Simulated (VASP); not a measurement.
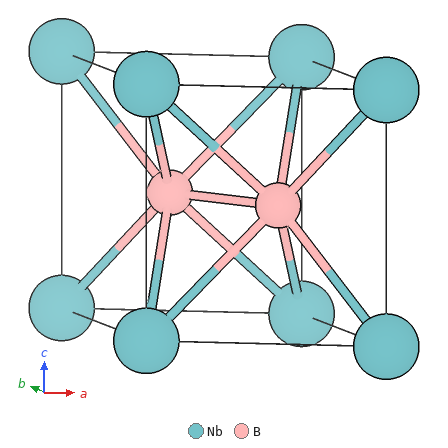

System: NbB₂, space group P6/mmm (No. 191). The picture shows the cell.

Input of the run:
```
PREC = Accurate ; ENCUT = 520
EDIFF = 1E-8 ; ISMEAR = 0
SIGMA = 0.1 ; LREAL = False
LASPH = True ; NELM = 80
ALGO = Normal ; ISIF = 3
LWAVE = False ; LCHARG = False
GGA = CA ; IBRION = 6
NFREE = 2 ; POTIM = 0.015
NSW = 1 ; KPAR = 4
```

Command:
```bash
cat potpaw_LDA.64/Nb_sv/POTCAR potpaw_LDA.64/B/POTCAR > POTCAR
mpirun -np 4 vasp_std > vasp.out
```

Calculation (VASP 6.6.1): plane-wave DFT, no spin polarisation; elastic constants in Voigt order on the axes of the given cell. Level: LDA.

k mesh 15×15×12; occupations Gaussian; smearing width 0.1 eV; potentials VASP PAW LDA potentials, recommended; wave cutoff 520 eV.

What does the calculation give for the Young's modulus as a surface whose radius and colour give its value in each direction?

Over all directions E runs from 382 to 604 GPa, a ratio of 1.58. E is 569 GPa along x, 569 GPa along y and 382 GPa along z, and 599 GPa along the body diagonal x + y + z. The Hill averages are K = 314 GPa and G = 233 GPa; K/G = 1.35.

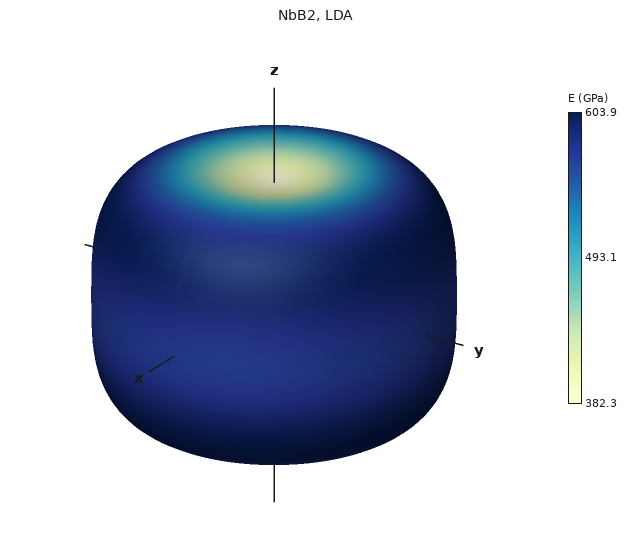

Cost: the LDA single point behind this (3 atoms in its input) needed 4.4 min of wall time on 4 MPI ranks of Intel Xeon Platinum 8488C (Sapphire Rapids). The host was shared with other jobs, which can slow a run.
